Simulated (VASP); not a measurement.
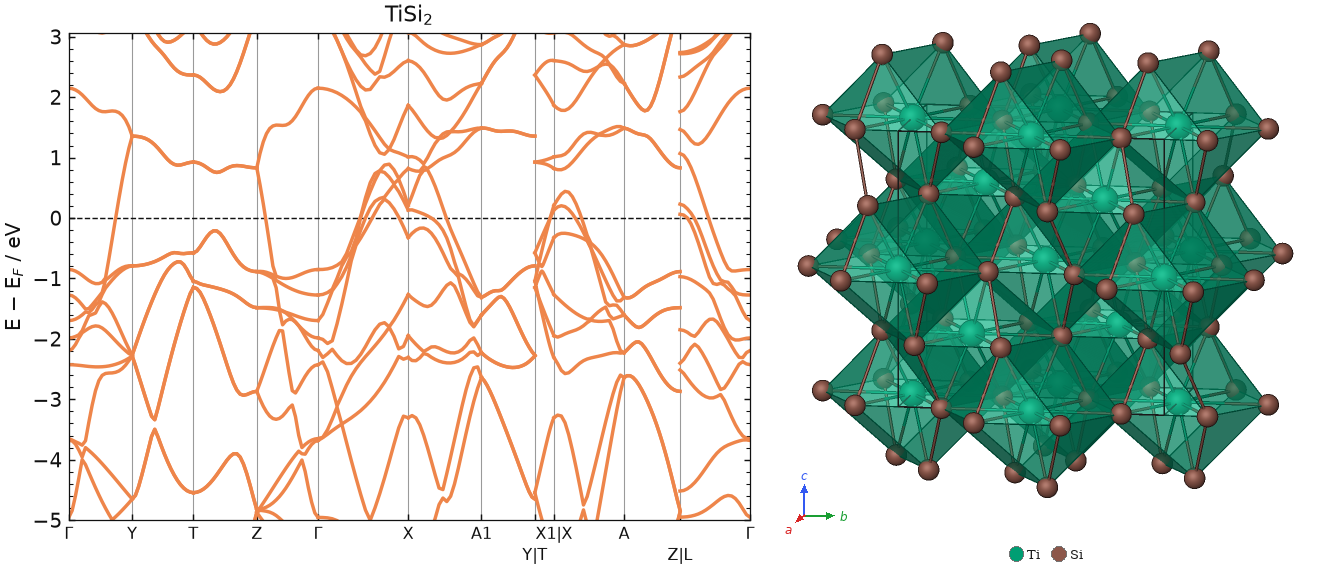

Band structure, beside the structure. Energies are counted from the Fermi level.

System: TiSi₂, space group Fddd, 6 atoms in the primitive cell; a = 5.93 Å, b = 4.89 Å, c = 4.76 Å, α = 75.79°, β = 53.07°, γ = 51.14°.

Method: PBE, VASP PAW PBE potentials, release 64 (Ti_sv, Si), no spin polarisation, no spin-orbit coupling, 5×5×5 k mesh, 600 eV cutoff, Fermi-Dirac smearing of 0.05 eV (VASP).

### Is there a gap at the Fermi level?

A metal: 4 bands cross the Fermi level along this path.

### On which lines of the path do bands cross the Fermi level?

Bands cross the Fermi level on Γ–Y, Z–Γ, Γ–X, X–A1, T–X1, X–A and L–Γ, and not on Y–T, T–Z, A1–Y and A–Z.

### Which levels at T lie nearest to the Fermi level?

At T the nearest levels lie 0.58 eV below and 0.93 eV above the Fermi level.

The k mesh is thin for a metal, so its Fermi level is uncertain by some hundredths of an eV. The cell is a database's computed one. In reduced coordinates of the cell that was run, Y is (0.5, 0, 0.5), T is (1, 0.5, 0.5), Z is (0.5, 0.5, 0), X is (0, 0.413, 0.413), A1 is (0.5, 0.244, 0.744), X1 is (1, 0.587, 0.587), A is (0.5, 0.756, 0.256) and L is (0.5, 0.5, 0.5).

Cost: the PBE band structure behind this (6 atoms in its input) took 11 min on one MPI rank of AMD EPYC 7R13 (Zen 3). Launch command: `mpirun -np 1 vasp_std > vasp.out`. The host was shared, so the time is rough.
